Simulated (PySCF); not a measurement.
**Pb: band-structure run (part 2 of 3)**

The same run, continued: Pb (Fm-3m, 1 atom in the cell); Kohn-Sham DFT of a periodic cell in Gaussian orbitals, PBEsol, DZVP-MOLOPT-SR/GTH-PBE, no spin polarisation (PySCF 2.14.0); 7×7×7 k-mesh, fermi-dirac of 0.05 eV. The structure derives from an entry of the Crystallography Open Database. It belongs to a series of runs on one base structure; here: functional = PBEsol.

Geometry of the input (Å; fractional positions):
```
0.0000  2.4750  2.4750
2.4750  0.0000  2.4750
2.4750  2.4750  0.0000
Pb 0.0000  0.0000  0.0000
```

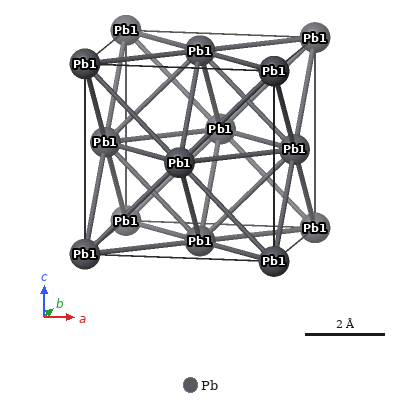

Figure 1. The input geometry (ball-and-stick view of the cell 4 times as large as that of the calculation, set on its symmetry axes, seen slightly off an axis; atoms are numbered from 1 in the order of the input). An atom can appear more than once, as a periodic image.

What the program printed, continued
```
136:  0.285714,  0.714286,  0.428571    1/343
137:  0.285714,  0.714286,  0.571429    1/343
138:  0.285714,  0.714286,  0.714286    1/343
139:  0.285714,  0.714286,  0.857143    1/343
140:  0.285714,  0.857143, -0.000000    1/343
141:  0.285714,  0.857143,  0.142857    1/343
142:  0.285714,  0.857143,  0.285714    1/343
143:  0.285714,  0.857143,  0.428571    1/343
144:  0.285714,  0.857143,  0.571429    1/343
145:  0.285714,  0.857143,  0.714286    1/343
146:  0.285714,  0.857143,  0.857143    1/343
147:  0.428571, -0.000000, -0.000000    1/343
148:  0.428571,  0.000000,  0.142857    1/343
149:  0.428571,  0.000000,  0.285714    1/343
150:  0.428571, -0.000000,  0.428571    1/343
151:  0.428571,  0.000000,  0.571429    1/343
152:  0.428571, -0.000000,  0.714286    1/343
153:  0.428571,  0.000000,  0.857143    1/343
154:  0.428571,  0.142857,  0.000000    1/343
155:  0.428571,  0.142857,  0.142857    1/343
156:  0.428571,  0.142857,  0.285714    1/343
157:  0.428571,  0.142857,  0.428571    1/343
158:  0.428571,  0.142857,  0.571429    1/343
159:  0.428571,  0.142857,  0.714286    1/343
160:  0.428571,  0.142857,  0.857143    1/343
161:  0.428571,  0.285714,  0.000000    1/343
162:  0.428571,  0.285714,  0.142857    1/343
163:  0.428571,  0.285714,  0.285714    1/343
164:  0.428571,  0.285714,  0.428571    1/343
165:  0.428571,  0.285714,  0.571429    1/343
166:  0.428571,  0.285714,  0.714286    1/343
167:  0.428571,  0.285714,  0.857143    1/343
168:  0.428571,  0.428571, -0.000000    1/343
169:  0.428571,  0.428571,  0.142857    1/343
170:  0.428571,  0.428571,  0.285714    1/343
171:  0.428571,  0.428571,  0.428571    1/343
172:  0.428571,  0.428571,  0.571429    1/343
173:  0.428571,  0.428571,  0.714286    1/343
174:  0.428571,  0.428571,  0.857143    1/343
175:  0.428571,  0.571429,  0.000000    1/343
176:  0.428571,  0.571429,  0.142857    1/343
177:  0.428571,  0.571429,  0.285714    1/343
178:  0.428571,  0.571429,  0.428571    1/343
179:  0.428571,  0.571429,  0.571429    1/343
180:  0.428571,  0.571429,  0.714286    1/343
181:  0.428571,  0.571429,  0.857143    1/343
182:  0.428571,  0.714286,  0.000000    1/343
183:  0.428571,  0.714286,  0.142857    1/343
184:  0.428571,  0.714286,  0.285714    1/343
185:  0.428571,  0.714286,  0.428571    1/343
186:  0.428571,  0.714286,  0.571429    1/343
187:  0.428571,  0.714286,  0.714286    1/343
188:  0.428571,  0.714286,  0.857143    1/343
189:  0.428571,  0.857143,  0.000000    1/343
190:  0.428571,  0.857143,  0.142857    1/343
191:  0.428571,  0.857143,  0.285714    1/343
192:  0.428571,  0.857143,  0.428571    1/343
193:  0.428571,  0.857143,  0.571429    1/343
194:  0.428571,  0.857143,  0.714286    1/343
195:  0.428571,  0.857143,  0.857143    1/343
196:  0.571429, -0.000000, -0.000000    1/343
197:  0.571429,  0.000000,  0.142857    1/343
198:  0.571429, -0.000000,  0.285714    1/343
199:  0.571429,  0.000000,  0.428571    1/343
200:  0.571429, -0.000000,  0.571429    1/343
201:  0.571429, -0.000000,  0.714286    1/343
202:  0.571429, -0.000000,  0.857143    1/343
203:  0.571429,  0.142857, -0.000000    1/343
204:  0.571429,  0.142857,  0.142857    1/343
205:  0.571429,  0.142857,  0.285714    1/343
206:  0.571429,  0.142857,  0.428571    1/343
207:  0.571429,  0.142857,  0.571429    1/343
208:  0.571429,  0.142857,  0.714286    1/343
209:  0.571429,  0.142857,  0.857143    1/343
210:  0.571429,  0.285714,  0.000000    1/343
211:  0.571429,  0.285714,  0.142857    1/343
212:  0.571429,  0.285714,  0.285714    1/343
213:  0.571429,  0.285714,  0.428571    1/343
214:  0.571429,  0.285714,  0.571429    1/343
215:  0.571429,  0.285714,  0.714286    1/343
216:  0.571429,  0.285714,  0.857143    1/343
217:  0.571429,  0.428571,  0.000000    1/343
218:  0.571429,  0.428571,  0.142857    1/343
219:  0.571429,  0.428571,  0.285714    1/343
220:  0.571429,  0.428571,  0.428571    1/343
221:  0.571429,  0.428571,  0.571429    1/343
222:  0.571429,  0.428571,  0.714286    1/343
223:  0.571429,  0.428571,  0.857143    1/343
224:  0.571429,  0.571429,  0.000000    1/343
225:  0.571429,  0.571429,  0.142857    1/343
226:  0.571429,  0.571429,  0.285714    1/343
227:  0.571429,  0.571429,  0.428571    1/343
228:  0.571429,  0.571429,  0.571429    1/343
229:  0.571429,  0.571429,  0.714286    1/343
230:  0.571429,  0.571429,  0.857143    1/343
231:  0.571429,  0.714286, -0.000000    1/343
232:  0.571429,  0.714286,  0.142857    1/343
233:  0.571429,  0.714286,  0.285714    1/343
234:  0.571429,  0.714286,  0.428571    1/343
235:  0.571429,  0.714286,  0.571429    1/343
236:  0.571429,  0.714286,  0.714286    1/343
237:  0.571429,  0.714286,  0.857143    1/343
238:  0.571429,  0.857143,  0.000000    1/343
239:  0.571429,  0.857143,  0.142857    1/343
240:  0.571429,  0.857143,  0.285714    1/343
241:  0.571429,  0.857143,  0.428571    1/343
242:  0.571429,  0.857143,  0.571429    1/343
243:  0.571429,  0.857143,  0.714286    1/343
244:  0.571429,  0.857143,  0.857143    1/343
245:  0.714286, -0.000000, -0.000000    1/343
246:  0.714286, -0.000000,  0.142857    1/343
247:  0.714286,  0.000000,  0.285714    1/343
248:  0.714286, -0.000000,  0.428571    1/343
249:  0.714286, -0.000000,  0.571429    1/343
250:  0.714286,  0.000000,  0.714286    1/343
251:  0.714286, -0.000000,  0.857143    1/343
252:  0.714286,  0.142857, -0.000000    1/343
253:  0.714286,  0.142857,  0.142857    1/343
254:  0.714286,  0.142857,  0.285714    1/343
255:  0.714286,  0.142857,  0.428571    1/343
256:  0.714286,  0.142857,  0.571429    1/343
257:  0.714286,  0.142857,  0.714286    1/343
258:  0.714286,  0.142857,  0.857143    1/343
259:  0.714286,  0.285714,  0.000000    1/343
260:  0.714286,  0.285714,  0.142857    1/343
261:  0.714286,  0.285714,  0.285714    1/343
262:  0.714286,  0.285714,  0.428571    1/343
263:  0.714286,  0.285714,  0.571429    1/343
264:  0.714286,  0.285714,  0.714286    1/343
265:  0.714286,  0.285714,  0.857143    1/343
266:  0.714286,  0.428571, -0.000000    1/343
267:  0.714286,  0.428571,  0.142857    1/343
268:  0.714286,  0.428571,  0.285714    1/343
269:  0.714286,  0.428571,  0.428571    1/343
270:  0.714286,  0.428571,  0.571429    1/343
271:  0.714286,  0.428571,  0.714286    1/343
272:  0.714286,  0.428571,  0.857143    1/343
273:  0.714286,  0.571429, -0.000000    1/343
274:  0.714286,  0.571429,  0.142857    1/343
275:  0.714286,  0.571429,  0.285714    1/343
276:  0.714286,  0.571429,  0.428571    1/343
277:  0.714286,  0.571429,  0.571429    1/343
278:  0.714286,  0.571429,  0.714286    1/343
279:  0.714286,  0.571429,  0.857143    1/343
280:  0.714286,  0.714286,  0.000000    1/343
281:  0.714286,  0.714286,  0.142857    1/343
282:  0.714286,  0.714286,  0.285714    1/343
283:  0.714286,  0.714286,  0.428571    1/343
284:  0.714286,  0.714286,  0.571429    1/343
285:  0.714286,  0.714286,  0.714286    1/343
286:  0.714286,  0.714286,  0.857143    1/343
287:  0.714286,  0.857143, -0.000000    1/343
288:  0.714286,  0.857143,  0.142857    1/343
289:  0.714286,  0.857143,  0.285714    1/343
290:  0.714286,  0.857143,  0.428571    1/343
291:  0.714286,  0.857143,  0.571429    1/343
292:  0.714286,  0.857143,  0.714286    1/343
293:  0.714286,  0.857143,  0.857143    1/343
294:  0.857143, -0.000000, -0.000000    1/343
295:  0.857143,  0.000000,  0.142857    1/343
296:  0.857143,  0.000000,  0.285714    1/343
297:  0.857143, -0.000000,  0.428571    1/343
298:  0.857143,  0.000000,  0.571429    1/343
299:  0.857143, -0.000000,  0.714286    1/343
300:  0.857143, -0.000000,  0.857143    1/343
301:  0.857143,  0.142857,  0.000000    1/343
302:  0.857143,  0.142857,  0.142857    1/343
303:  0.857143,  0.142857,  0.285714    1/343
304:  0.857143,  0.142857,  0.428571    1/343
305:  0.857143,  0.142857,  0.571429    1/343
306:  0.857143,  0.142857,  0.714286    1/343
307:  0.857143,  0.142857,  0.857143    1/343
308:  0.857143,  0.285714,  0.000000    1/343
309:  0.857143,  0.285714,  0.142857    1/343
310:  0.857143,  0.285714,  0.285714    1/343
311:  0.857143,  0.285714,  0.428571    1/343
312:  0.857143,  0.285714,  0.571429    1/343
313:  0.857143,  0.285714,  0.714286    1/343
314:  0.857143,  0.285714,  0.857143    1/343
315:  0.857143,  0.428571, -0.000000    1/343
316:  0.857143,  0.428571,  0.142857    1/343
317:  0.857143,  0.428571,  0.285714    1/343
318:  0.857143,  0.428571,  0.428571    1/343
319:  0.857143,  0.428571,  0.571429    1/343
320:  0.857143,  0.428571,  0.714286    1/343
321:  0.857143,  0.428571,  0.857143    1/343
322:  0.857143,  0.571429,  0.000000    1/343
323:  0.857143,  0.571429,  0.142857    1/343
324:  0.857143,  0.571429,  0.285714    1/343
325:  0.857143,  0.571429,  0.428571    1/343
326:  0.857143,  0.571429,  0.571429    1/343
327:  0.857143,  0.571429,  0.714286    1/343
328:  0.857143,  0.571429,  0.857143    1/343
329:  0.857143,  0.714286, -0.000000    1/343
330:  0.857143,  0.714286,  0.142857    1/343
331:  0.857143,  0.714286,  0.285714    1/343
332:  0.857143,  0.714286,  0.428571    1/343
333:  0.857143,  0.714286,  0.571429    1/343
334:  0.857143,  0.714286,  0.714286    1/343
335:  0.857143,  0.714286,  0.857143    1/343
336:  0.857143,  0.857143, -0.000000    1/343
337:  0.857143,  0.857143,  0.142857    1/343
338:  0.857143,  0.857143,  0.285714    1/343
339:  0.857143,  0.857143,  0.428571    1/343
340:  0.857143,  0.857143,  0.571429    1/343
341:  0.857143,  0.857143,  0.714286    1/343
342:  0.857143,  0.857143,  0.857143    1/343
time reversal: False
k-points in IBZ                         weights
  0:  0.000000,  0.000000,  0.000000    1/343
  1:  0.000000,  0.000000,  0.142857    1/343
  2:  0.000000,  0.000000,  0.285714    1/343
  3:  0.000000,  0.000000,  0.428571    1/343
  4:  0.000000,  0.000000,  0.571429    1/343
  5:  0.000000,  0.000000,  0.714286    1/343
  6:  0.000000,  0.000000,  0.857143    1/343
  7: -0.000000,  0.142857,  0.000000    1/343
  8: -0.000000,  0.142857,  0.142857    1/343
  9:  0.000000,  0.142857,  0.285714    1/343
 10: -0.000000,  0.142857,  0.428571    1/343
 11: -0.000000,  0.142857,  0.571429    1/343
 12:  0.000000,  0.142857,  0.714286    1/343
 13: -0.000000,  0.142857,  0.857143    1/343
 14: -0.000000,  0.285714,  0.000000    1/343
 15: -0.000000,  0.285714,  0.142857    1/343
 16: -0.000000,  0.285714,  0.285714    1/343
 17:  0.000000,  0.285714,  0.428571    1/343
 18:  0.000000,  0.285714,  0.571429    1/343
 19:  0.000000,  0.285714,  0.714286    1/343
 20: -0.000000,  0.285714,  0.857143    1/343
 21: -0.000000,  0.428571,  0.000000    1/343
 22:  0.000000,  0.428571,  0.142857    1/343
 23:  0.000000,  0.428571,  0.285714    1/343
 24: -0.000000,  0.428571,  0.428571    1/343
 25:  0.000000,  0.428571,  0.571429    1/343
 26:  0.000000,  0.428571,  0.714286    1/343
 27:  0.000000,  0.428571,  0.857143    1/343
 28: -0.000000,  0.571429,  0.000000    1/343
 29:  0.000000,  0.571429,  0.142857    1/343
 30: -0.000000,  0.571429,  0.285714    1/343
 31: -0.000000,  0.571429,  0.428571    1/343
 32: -0.000000,  0.571429,  0.571429    1/343
 33: -0.000000,  0.571429,  0.714286    1/343
 34:  0.000000,  0.571429,  0.857143    1/343
 35: -0.000000,  0.714286,  0.000000    1/343
 36:  0.000000,  0.714286,  0.142857    1/343
 37:  0.000000,  0.714286,  0.285714    1/343
 38: -0.000000,  0.714286,  0.428571    1/343
 39: -0.000000,  0.714286,  0.571429    1/343
 40:  0.000000,  0.714286,  0.714286    1/343
 41: -0.000000,  0.714286,  0.857143    1/343
 42: -0.000000,  0.857143,  0.000000    1/343
 43:  0.000000,  0.857143,  0.142857    1/343
 44:  0.000000,  0.857143,  0.285714    1/343
 45: -0.000000,  0.857143,  0.428571    1/343
 46:  0.000000,  0.857143,  0.571429    1/343
 47:  0.000000,  0.857143,  0.714286    1/343
 48: -0.000000,  0.857143,  0.857143    1/343
 49:  0.142857, -0.000000, -0.000000    1/343
 50:  0.142857, -0.000000,  0.142857    1/343
 51:  0.142857, -0.000000,  0.285714    1/343
 52:  0.142857, -0.000000,  0.428571    1/343
 53:  0.142857,  0.000000,  0.571429    1/343
 54:  0.142857,  0.000000,  0.714286    1/343
 55:  0.142857, -0.000000,  0.857143    1/343
 56:  0.142857,  0.142857,  0.000000    1/343
 57:  0.142857,  0.142857,  0.142857    1/343
 58:  0.142857,  0.142857,  0.285714    1/343
 59:  0.142857,  0.142857,  0.428571    1/343
 60:  0.142857,  0.142857,  0.571429    1/343
 61:  0.142857,  0.142857,  0.714286    1/343
 62:  0.142857,  0.142857,  0.857143    1/343
 63:  0.142857,  0.285714, -0.000000    1/343
 64:  0.142857,  0.285714,  0.142857    1/343
 65:  0.142857,  0.285714,  0.285714    1/343
 66:  0.142857,  0.285714,  0.428571    1/343
 67:  0.142857,  0.285714,  0.571429    1/343
 68:  0.142857,  0.285714,  0.714286    1/343
 69:  0.142857,  0.285714,  0.857143    1/343
 70:  0.142857,  0.428571, -0.000000    1/343
 71:  0.142857,  0.428571,  0.142857    1/343
 72:  0.142857,  0.428571,  0.285714    1/343
 73:  0.142857,  0.428571,  0.428571    1/343
 74:  0.142857,  0.428571,  0.571429    1/343
 75:  0.142857,  0.428571,  0.714286    1/343
 76:  0.142857,  0.428571,  0.857143    1/343
 77:  0.142857,  0.571429,  0.000000    1/343
 78:  0.142857,  0.571429,  0.142857    1/343
 79:  0.142857,  0.571429,  0.285714    1/343
 80:  0.142857,  0.571429,  0.428571    1/343
 81:  0.142857,  0.571429,  0.571429    1/343
 82:  0.142857,  0.571429,  0.714286    1/343
 83:  0.142857,  0.571429,  0.857143    1/343
 84:  0.142857,  0.714286,  0.000000    1/343
 85:  0.142857,  0.714286,  0.142857    1/343
 86:  0.142857,  0.714286,  0.285714    1/343
 87:  0.142857,  0.714286,  0.428571    1/343
 88:  0.142857,  0.714286,  0.571429    1/343
 89:  0.142857,  0.714286,  0.714286    1/343
 90:  0.142857,  0.714286,  0.857143    1/343
 91:  0.142857,  0.857143, -0.000000    1/343
 92:  0.142857,  0.857143,  0.142857    1/343
 93:  0.142857,  0.857143,  0.285714    1/343
 94:  0.142857,  0.857143,  0.428571    1/343
 95:  0.142857,  0.857143,  0.571429    1/343
 96:  0.142857,  0.857143,  0.714286    1/343
 97:  0.142857,  0.857143,  0.857143    1/343
 98:  0.285714, -0.000000, -0.000000    1/343
 99:  0.285714,  0.000000,  0.142857    1/343
100:  0.285714, -0.000000,  0.285714    1/343
101:  0.285714,  0.000000,  0.428571    1/343
102:  0.285714, -0.000000,  0.571429    1/343
103:  0.285714,  0.000000,  0.714286    1/343
104:  0.285714, -0.000000,  0.857143    1/343
105:  0.285714,  0.142857, -0.000000    1/343
106:  0.285714,  0.142857,  0.142857    1/343
107:  0.285714,  0.142857,  0.285714    1/343
108:  0.285714,  0.142857,  0.428571    1/343
109:  0.285714,  0.142857,  0.571429    1/343
110:  0.285714,  0.142857,  0.714286    1/343
111:  0.285714,  0.142857,  0.857143    1/343
112:  0.285714,  0.285714,  0.000000    1/343
113:  0.285714,  0.285714,  0.142857    1/343
114:  0.285714,  0.285714,  0.285714    1/343
115:  0.285714,  0.285714,  0.428571    1/343
116:  0.285714,  0.285714,  0.571429    1/343
117:  0.285714,  0.285714,  0.714286    1/343
118:  0.285714,  0.285714,  0.857143    1/343
119:  0.285714,  0.428571,  0.000000    1/343
120:  0.285714,  0.428571,  0.142857    1/343
121:  0.285714,  0.428571,  0.285714    1/343
122:  0.285714,  0.428571,  0.428571    1/343
123:  0.285714,  0.428571,  0.571429    1/343
124:  0.285714,  0.428571,  0.714286    1/343
125:  0.285714,  0.428571,  0.857143    1/343
126:  0.285714,  0.571429, -0.000000    1/343
127:  0.285714,  0.571429,  0.142857    1/343
128:  0.285714,  0.571429,  0.285714    1/343
129:  0.285714,  0.571429,  0.428571    1/343
130:  0.285714,  0.571429,  0.571429    1/343
131:  0.285714,  0.571429,  0.714286    1/343
132:  0.285714,  0.571429,  0.857143    1/343
133:  0.285714,  0.714286,  0.000000    1/343
134:  0.285714,  0.714286,  0.142857    1/343
135:  0.285714,  0.714286,  0.285714    1/343
136:  0.285714,  0.714286,  0.428571    1/343
137:  0.285714,  0.714286,  0.571429    1/343
138:  0.285714,  0.714286,  0.714286    1/343
139:  0.285714,  0.714286,  0.857143    1/343
140:  0.285714,  0.857143, -0.000000    1/343
141:  0.285714,  0.857143,  0.142857    1/343
142:  0.285714,  0.857143,  0.285714    1/343
143:  0.285714,  0.857143,  0.428571    1/343
144:  0.285714,  0.857143,  0.571429    1/343
145:  0.285714,  0.857143,  0.714286    1/343
146:  0.285714,  0.857143,  0.857143    1/343
147:  0.428571, -0.000000, -0.000000    1/343
148:  0.428571,  0.000000,  0.142857    1/343
149:  0.428571,  0.000000,  0.285714    1/343
150:  0.428571, -0.000000,  0.428571    1/343
151:  0.428571,  0.000000,  0.571429    1/343
152:  0.428571,  0.000000,  0.714286    1/343
153:  0.428571,  0.000000,  0.857143    1/343
154:  0.428571,  0.142857,  0.000000    1/343
155:  0.428571,  0.142857,  0.142857    1/343
156:  0.428571,  0.142857,  0.285714    1/343
157:  0.428571,  0.142857,  0.428571    1/343
158:  0.428571,  0.142857,  0.571429    1/343
159:  0.428571,  0.142857,  0.714286    1/343
160:  0.428571,  0.142857,  0.857143    1/343
161:  0.428571,  0.285714,  0.000000    1/343
162:  0.428571,  0.285714,  0.142857    1/343
163:  0.428571,  0.285714,  0.285714    1/343
164:  0.428571,  0.285714,  0.428571    1/343
165:  0.428571,  0.285714,  0.571429    1/343
166:  0.428571,  0.285714,  0.714286    1/343
167:  0.428571,  0.285714,  0.857143    1/343
168:  0.428571,  0.428571, -0.000000    1/343
169:  0.428571,  0.428571,  0.142857    1/343
170:  0.428571,  0.428571,  0.285714    1/343
171:  0.428571,  0.428571,  0.428571    1/343
172:  0.428571,  0.428571,  0.571429    1/343
173:  0.428571,  0.428571,  0.714286    1/343
174:  0.428571,  0.428571,  0.857143    1/343
175:  0.428571,  0.571429,  0.000000    1/343
176:  0.428571,  0.571429,  0.142857    1/343
177:  0.428571,  0.571429,  0.285714    1/343
178:  0.428571,  0.571429,  0.428571    1/343
179:  0.428571,  0.571429,  0.571429    1/343
180:  0.428571,  0.571429,  0.714286    1/343
181:  0.428571,  0.571429,  0.857143    1/343
182:  0.428571,  0.714286, -0.000000    1/343
183:  0.428571,  0.714286,  0.142857    1/343
184:  0.428571,  0.714286,  0.285714    1/343
185:  0.428571,  0.714286,  0.428571    1/343
186:  0.428571,  0.714286,  0.571429    1/343
187:  0.428571,  0.714286,  0.714286    1/343
188:  0.428571,  0.714286,  0.857143    1/343
189:  0.428571,  0.857143,  0.000000    1/343
190:  0.428571,  0.857143,  0.142857    1/343
191:  0.428571,  0.857143,  0.285714    1/343
192:  0.428571,  0.857143,  0.428571    1/343
193:  0.428571,  0.857143,  0.571429    1/343
194:  0.428571,  0.857143,  0.714286    1/343
195:  0.428571,  0.857143,  0.857143    1/343
196:  0.571429, -0.000000, -0.000000    1/343
197:  0.571429,  0.000000,  0.142857    1/343
198:  0.571429,  0.000000,  0.285714    1/343
199:  0.571429, -0.000000,  0.428571    1/343
200:  0.571429, -0.000000,  0.571429    1/343
201:  0.571429, -0.000000,  0.714286    1/343
202:  0.571429,  0.000000,  0.857143    1/343
203:  0.571429,  0.142857, -0.000000    1/343
204:  0.571429,  0.142857,  0.142857    1/343
205:  0.571429,  0.142857,  0.285714    1/343
206:  0.571429,  0.142857,  0.428571    1/343
207:  0.571429,  0.142857,  0.571429    1/343
208:  0.571429,  0.142857,  0.714286    1/343
209:  0.571429,  0.142857,  0.857143    1/343
210:  0.571429,  0.285714, -0.000000    1/343
211:  0.571429,  0.285714,  0.142857    1/343
212:  0.571429,  0.285714,  0.285714    1/343
```
